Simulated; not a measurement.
## Run report: Ti2O, geometry relaxation (part 1 of 2)

System: Ti2O (P-3m1, 3 atoms in the cell).
Method: DFT r2SCAN, scalar-relativistic, plane waves, PAW, no spin polarisation.

The structure derives from an entry of the Crystallography Open Database. Figures and captions count atoms from 1; the log counts them from 0 in places.

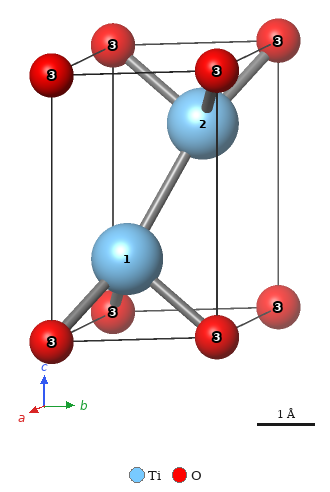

**Figure 1.** The structure as given in the input (ball-and-stick view of the cell of the calculation, seen slightly off an axis; atoms are numbered from 1 in the order of the input).

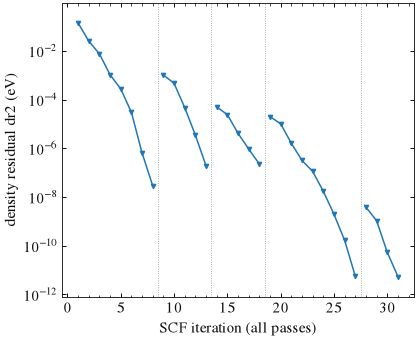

**Figure 2.** Convergence of the self-consistent field: density residual dr2 against the SCF iteration. The dotted lines part the SCF passes of the relaxation: geometry steps, rejected trials and re-solves on a re-selected basis. The 5 passes take 4 to 9 iterations each, 31 in all.

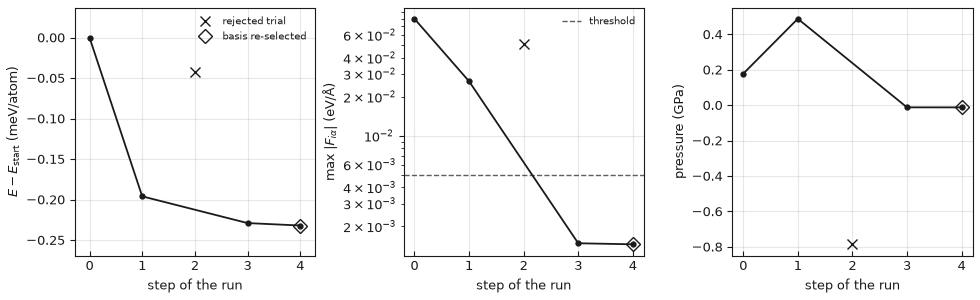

**Figure 3.** Progress of the relaxation, step by step (the first geometry is step 0 here and step 1 in the log). Over 3 geometry steps the energy falls by 0.2 meV per atom. Largest force component: 0.08 eV/Å at the start, 0.0015 eV/Å at the end. Pressure: 0.18 GPa at the start and −0.01 GPa at the end. The line search rejected the trial step at point 2 (counted from 0) and went back. The largest moves relative to the cell, 0.006 Å, are those of Ti1 and Ti2. O stays in place. Distances before and after: Ti1–Ti2 2.808 → 2.803 Å, Ti1–O3 2.136 → 2.140 Å. The space group stays P-3m1 (No. 164). A last SCF at the same geometry on a re-selected plane-wave basis shifts the energy by next to nothing (0.0 meV per atom). (Atoms are counted from 1 in the order of the input.)

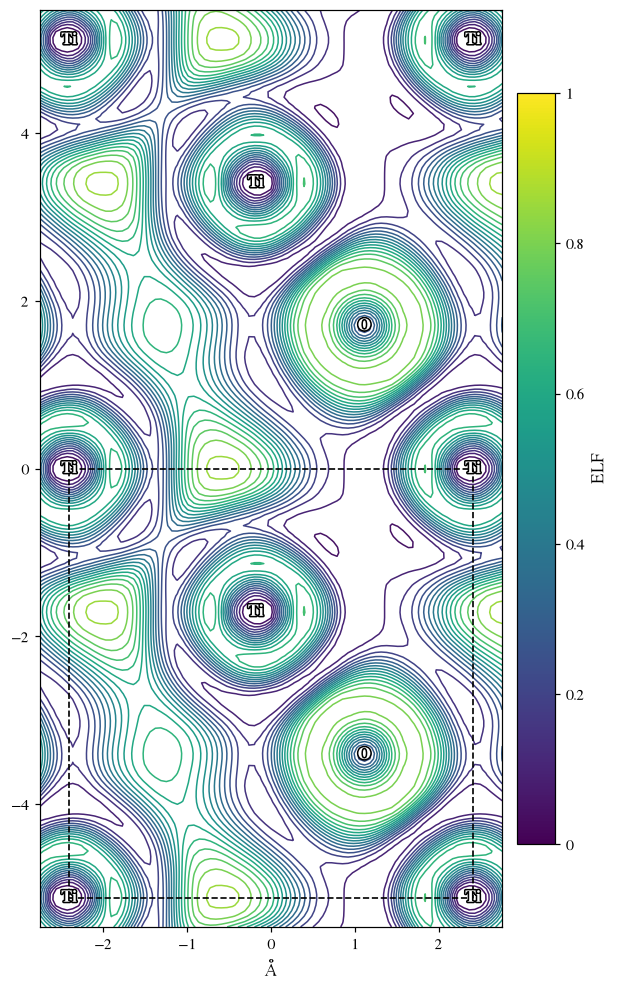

**Figure 4.** Electron localisation function on the (110) plane of the conventional cell. Ti–O (2.14 Å): the ELF is about 0.10 at the midpoint (no shared pair; the contact is polar). Ti–Ti (2.80 Å): the ELF is about 0.25 at the midpoint (no shared electron pair).  The strong features right at Ti lie inside the PAW spheres (semicore, d or f shells) and say nothing about bonding. The plotted fields are those of the smooth pseudo-waves, so they aren't physical inside the PAW spheres.

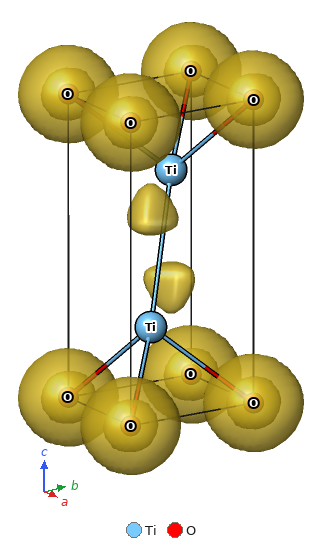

**Figure 5.** Isosurface of the electron localisation function at 0.75 (yellow), seen slightly off an axis. Core shells and regions of very low density are left out. Sticks mark near contacts. The outline is the cell set on symmetry axes. Values along some short contacts: Ti–O (2.14 Å): the ELF is about 0.10 at the midpoint (a polar contact without a shared pair, in a metal). Ti–Ti (2.80 Å): the ELF is about 0.25 at the midpoint; no localised pair between them.

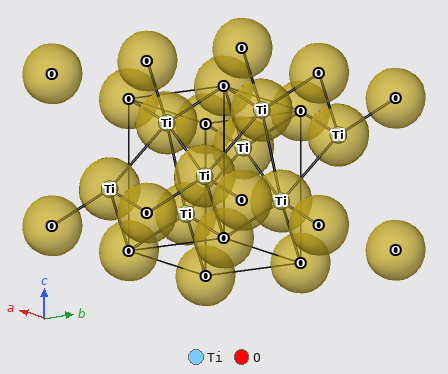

**Figure 6.** Isosurface of the valence pseudo-density at 0.6 e/Å³ (yellow), seen at an oblique angle. Sticks mark near contacts. The outline is the cell set on symmetry axes. At this value the density breaks into separate islands; it holds about 75 % of the electrons treated as valence (semicore included). It is pinched off along the Ti–O (2.14 Å) and Ti–Ti (2.80 Å) contacts. On the grid the lowest density along these lines, outside the cores, is 0.42 e/Å³ (Ti–O, 2.14 Å) and 0.23 e/Å³ (Ti–Ti, 2.80 Å).

These pictures come from the run below.

Input:
```yaml
crystal:
  lattice:
    - [2.9552489599, 0.0, 0.0]
    - [-1.47762448, 2.5593206738, 0.0]
    - [0.0, 0.0, 4.7996840595]
  atoms:
    - { symbol: Ti, position: [0.6666666667, 0.3333333333, 0.2676625808] }
    - { symbol: Ti, position: [0.3333333333, 0.6666666667, 0.7323374192] }
    - { symbol: O, position: [0.0, 0.0, 0.0] }
basis:
  ecutwfc: 500
kpoints:
  mp_grid: { grid: [18, 18, 10] }
hamiltonian:
  xc: r2scan
scf:
  occupations: { method: gaussian, width: 0.1 }
output:
  forces: true
  stress: true
  eigenvalues: true
  write_density: true
  write_potential: true
  elf: true
  volumetric_format: npy
relax:
  adjacent_minimum: "off"
  f_tol: 0.005
  max_steps: 80
  cell: { stress_tol: 0.05 }
```

Run as:
```bash
dft run input.yaml --threads 1 --pin off --max-ram 2560MiB --backend cpu --events-out ev --progress --plain --runs-dir out
```

Output:
```
Engine: dft, x86_64-unknown-linux-gnu
Pseudopotentials: kind: paw
Pseudopotential: Ti, paw, valence charge 12, recommended cutoff 500 eV (meta_gga), Ti.paw
Pseudopotential: O, paw, valence charge 6, recommended cutoff 500 eV (meta_gga), O.paw
Functional definition: r2SCAN
  parameter k0 = 0.174
  parameter k1 = 0.065
  parameter a1 = 4.9479
  exchange = r2scan_x(k0 = k0, k1 = k1, a1 = a1)
  correlation = r2scan_c
Crystal: 3 atoms, lattice volume = 36.302 Å³
Basis set: ecut = 500 eV, 941 PW (Γ), exchange–correlation on 96×96×144 points (64 copies of the dense FFT grid, shifted against one another)
Bands: 19, of which v1, the nominal top of the filled ones, is band 15 counted from 1 (14 counted from 0)
Symmetry: 12 space group operations
Space group: P-3m1 (ITA 164), of the structure as read, at distance tolerance 3.3e-5 Å
k-points: 330 of 3240
Non-local potential: Ti, projectors of the file, l = 0: 3, l = 1: 2, l = 2: 3, l = 3: 1
Non-local potential: O, projectors of the file, l = 0: 2, l = 1: 2, l = 2: 1
PAW form: soft (Blöchl's): semilocal exchange-correlation on the pseudo side does not see the compensation charge
PAW frozen core: Ti, regenerated for the run's functional (the file was generated under x = pbe(κ = 0.804, μ = 0.2195149727645171), c = pbe(β = 0.06672455060314922))
PAW frozen core: O, regenerated for the run's functional (the file was generated under x = pbe(κ = 0.804, μ = 0.2195149727645171), c = pbe(β = 0.06672455060314922))
PAW one-centre angular grid: Ti, 590 points (default); XC on 160 Gauss nodes
PAW one-centre angular grid: O, 302 points (default); XC on 160 Gauss nodes
Initial density: superposition of atomic densities (neutral atoms: chi_scale 0, normalization atom), corrected by the library's trained network
Initial wavefunctions: pseudopotential atomic-orbital guess
Functional: x = r2scan, c = r2scan; τ floored in thin density (d = 2e-4 eV/Å³)
SCF iter   1: F=—  HF=-5580.585802 eV  |F-HF|=—  |Δ(HF+E_count)|=         —  Δρ=1.96e-2  dr2=1.37e-1  dr2_τ=1.03e-1  ethr=1.77e-3  ⟨swp⟩=4.2  Hψ=23855  notcnv=0
preconditioner: auto → Kerker (q_TF=auto, 2.643 Å⁻¹)  [metal: Δε(μ)=0.007 eV  Ē_g=8.833 eV  σ=0.100 eV  W_gap=0.04  n_scr=10 (ndim 8)  ℏωp=23.1 eV  f_vac=0.000  D(μ)=0.98/eV (n_scr^D=2)]
SCF iter   2: F=—  HF=-5580.697498 eV  |F-HF|=—  |Δ(HF+E_count)|=   1.12e-1  Δρ=8.07e-3  dr2=2.49e-2  dr2_τ=2.09e-3  ethr=4.55e-4  ⟨swp⟩=2.0  Hψ=12540  notcnv=0
SCF iter   3: F=—  HF=-5580.697655 eV  |F-HF|=—  |Δ(HF+E_count)|=   1.57e-4  Δρ=3.88e-3  dr2=7.47e-3  dr2_τ=2.99e-4  ethr=8.30e-5  ⟨swp⟩=2.0  Hψ=7581  notcnv=0
SCF iter   4: F=—  HF=-5580.697834 eV  |F-HF|=—  |Δ(HF+E_count)|=   1.79e-4  Δρ=1.63e-3  dr2=1.03e-3  dr2_τ=8.94e-5  ethr=2.49e-5  ⟨swp⟩=2.0  Hψ=8001  notcnv=0
SCF iter   5: F=—  HF=-5580.697694 eV  |F-HF|=—  |Δ(HF+E_count)|=   1.40e-4  Δρ=6.84e-4  dr2=2.71e-4  dr2_τ=2.36e-5  ethr=3.42e-6  ⟨swp⟩=2.0  Hψ=8539  notcnv=0
SCF iter   6: F=—  HF=-5580.697654 eV  |F-HF|=—  |Δ(HF+E_count)|=   4.01e-5  Δρ=2.58e-4  dr2=2.97e-5  dr2_τ=1.03e-6  ethr=9.03e-7  ⟨swp⟩=2.0  Hψ=8170  notcnv=0
SCF iter   7: F=—  HF=-5580.697651 eV  |F-HF|=—  |Δ(HF+E_count)|=   2.74e-6  Δρ=4.63e-5  dr2=6.35e-7  dr2_τ=4.79e-8  ethr=9.90e-8  ⟨swp⟩=2.0  Hψ=8461  notcnv=0
SCF iter   8: F=-5580.697651 eV  HF=-5580.697651 eV  |F-HF|=7.08e-9  |Δ(HF+E_count)|=   9.96e-8  Δρ=9.54e-6  dr2=2.86e-8  dr2_τ=1.52e-9  ethr=3.33e-10  ⟨swp⟩=8.9  Hψ=40567  notcnv=0
SCF 1 converged in 8 iterations: F = -5580.697651 eV  dr2 = 2.86e-8
  greatest PAW one-centre occupation: 1.001 electrons in one spin orbital (limit 2), on the Ti atom at site 1 (counted from 0), in its partial waves of l = 1
relax step   1: F+E_penalty+E_count = -5580.69765100 eV  Δ(F+E_penalty+E_count) = +0.000e0 eV  max|allowed force component| = 8.003e-2 eV/Å  Δτ_max = 0.0000 Å  P = +0.178 GPa  Ω = 36.302 Å³  (8 SCF iters, dr2 threshold 1.00e-7 eV, accepted)
Crystal: 3 atoms, lattice volume = 36.230 Å³
Initial density: handed on by an earlier stage of this run
Initial wavefunctions: those handed on with the density
iter 1 solved again at ethr=3.54e-6 eV; its pass at ethr=3.10e-3 eV (dr2=1.06e-3 eV) is discarded
SCF iter   1: F=—  HF=-5580.696908 eV  |F-HF|=—  |Δ(HF+E_count)|=         —  Δρ=1.10e-3  dr2=1.02e-3  dr2_τ=3.02e-3  ethr=3.54e-6  ⟨swp⟩=2.9  Hψ=40067  notcnv=0
preconditioner: auto → Kerker (q_TF=auto, 2.644 Å⁻¹)  [metal: Δε(μ)=0.007 eV  Ē_g=8.607 eV  σ=0.100 eV  W_gap=0.04  n_scr=10 (ndim 8)  ℏωp=23.1 eV  f_vac=0.000  D(μ)=0.95/eV (n_scr^D=2)]
SCF iter   2: F=—  HF=-5580.698355 eV  |F-HF|=—  |Δ(HF+E_count)|=   1.45e-3  Δρ=6.47e-4  dr2=4.60e-4  dr2_τ=3.89e-6  ethr=3.39e-6  ⟨swp⟩=2.2  Hψ=10006  notcnv=0
SCF iter   3: F=—  HF=-5580.698249 eV  |F-HF|=—  |Δ(HF+E_count)|=   1.06e-4  Δρ=2.21e-4  dr2=4.66e-5  dr2_τ=2.44e-6  ethr=1.53e-6  ⟨swp⟩=2.3  Hψ=8038  notcnv=0
SCF iter   4: F=—  HF=-5580.698238 eV  |F-HF|=—  |Δ(HF+E_count)|=   1.08e-5  Δρ=9.49e-5  dr2=3.46e-6  dr2_τ=2.82e-7  ethr=1.55e-7  ⟨swp⟩=2.0  Hψ=7548  notcnv=0
SCF iter   5: F=-5580.698239 eV  HF=-5580.698239 eV  |F-HF|=1.77e-8  |Δ(HF+E_count)|=   6.32e-7  Δρ=2.76e-5  dr2=1.89e-7  dr2_τ=2.45e-8  ethr=1.00e-9  ⟨swp⟩=6.4  Hψ=38097  notcnv=0
SCF 2 converged in 5 iterations: F = -5580.698239 eV  dr2 = 1.89e-7
relax step   2: F+E_penalty+E_count = -5580.69823890 eV  Δ(F+E_penalty+E_count) = -5.879e-4 eV  max|allowed force component| = 2.635e-2 eV/Å  Δτ_max = 0.0046 Å  P = +0.488 GPa  Ω = 36.230 Å³  energy of the carried Pulay correction = +5.233e-5 eV  (5 SCF iters, dr2 threshold 3.00e-7 eV, accepted)
Crystal: 3 atoms, lattice volume = 36.451 Å³
iter 1 solved again at ethr=1.64e-7 eV; its pass at ethr=3.10e-3 eV (dr2=4.92e-5 eV) is discarded
```

A run of the r2SCAN cell relaxation behind this (3 atoms in its input) took 2.9 min of wall time on one thread of Intel Xeon Platinum 8259CL (Skylake/Cascade Lake), with a peak memory of 0.7 GiB. The host was shared, so the time is rough. The program was a development build.
